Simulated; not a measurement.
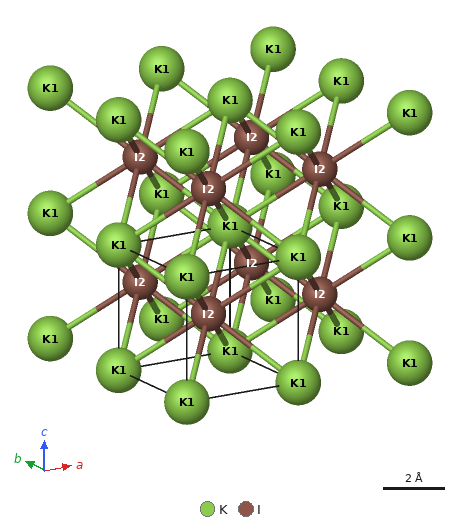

Reference structure: a symmetric starting cell of KI. A ball-and-stick model of the cell of the calculation, repeated 2 × 2 × 2 with one cell outlined, seen from a free direction.

Theory: DFT r2SCAN, scalar-relativistic, plane waves, PAW. Settings: plane-wave cutoff 500 eV; k-point mesh 6 × 6 × 6; occupations gaussian; smearing width 0.02 eV; no spin polarisation.

The variant: All lengths are scaled by −2.6 % (volume −7.6 %), the atoms keeping their fractional coordinates. No relaxation follows. The starting cell wasn't computed here and needn't be at equilibrium, so the pressure needn't be due to the change alone.

Question: Predict the response.

Answer: Some distances before and after: I–K 3.716 → 3.620 Å. The space group stays Pm-3m (No. 221). The pressure is 1.4 GPa (not all of it need come from the change, since the unchanged cell can be under pressure at this level too). All forces vanish by symmetry.

Drawn alike, the variant:

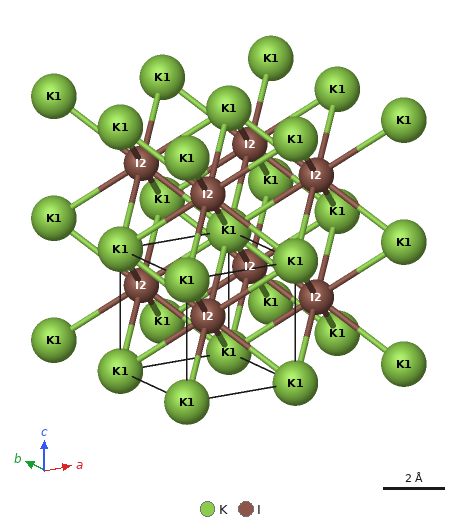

The r2SCAN single point behind this (2 atoms in its input) took 11 s on one thread (processor not recorded). Launch command: `dft run input.yaml --threads 1 --pin off --max-ram 1331MiB --backend cpu --events-out ev --progress --plain --runs-dir out`. The program was a development build.
